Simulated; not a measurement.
System: Al₃Ru₂, space group I4/mmm (No. 139).

The given structure:
```
CELL_PARAMETERS angstrom
-1.53668 1.53668 7.12583
1.53668 -1.53668 7.12583
1.53668 1.53668 -7.12583
ATOMIC_POSITIONS crystal
Al 0.00000 0.00000 0.00000
Al 0.80626 0.80626 0.00000
Al 0.19374 0.19374 0.00000
Ru 0.60566 0.60566 0.00000
Ru 0.39434 0.39434 0.00000
```

How it was computed, with an electronic-structure code: biaxial strain in the xy plane and strain along z of a crystal, fractional coordinates fixed, by plane-wave density functional theory with PAW datasets, free energies less that of the undisturbed cell. Level: PBEsol, no spin polarisation.

- wave cutoff: 420 eV
- k mesh: 22×22×22
- occupations: Gaussian
- smearing width: 0.15 eV
- k shift: (0, 0, 0) (mesh steps)
- start: relaxed

Predict the map of the energy change over strain zz and strain xx = yy. The grid: strain zz −0.08, 0, 0.08 ; strain xx = yy −0.08, 0, 0.08.

At the origin the energy is lower than all eight neighbouring grid points, so a minimum lies at or close to the given structure. The energy change is least, 0 meV/atom, at strain zz of 0 and strain xx = yy of 0, and largest, 629 meV/atom, at strain zz of −0.08 and strain xx = yy of −0.08. Near the origin the softest direction lies along strain zz, turned by about 20° so that strain xx = yy takes the opposite sign; the curvature across the valley is 4.2 times that along it.

Energy change (meV/atom); rows strain xx = yy, columns strain zz:
```csv
,-0.08,0,0.08
-0.08,629,316,221
0,116,0,73
0.08,209,206,367
```

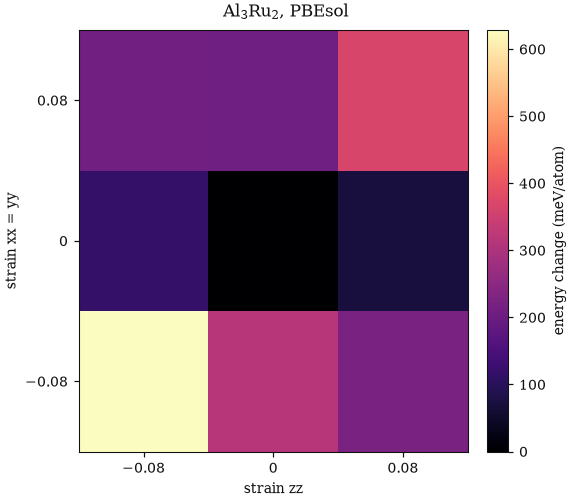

Timing: 9 of the runs behind this (PBEsol single point; inputs of 5 atoms) took 30 to 69 s of wall time each (median 33 s), on 2 threads of Arm Neoverse V2. Launch command: `dft run input.yaml --threads 2 --pin off --max-ram 5120MiB --backend cpu --events-out ev --progress --plain --runs-dir out`. The hosts were shared with other jobs. The program was a development build.
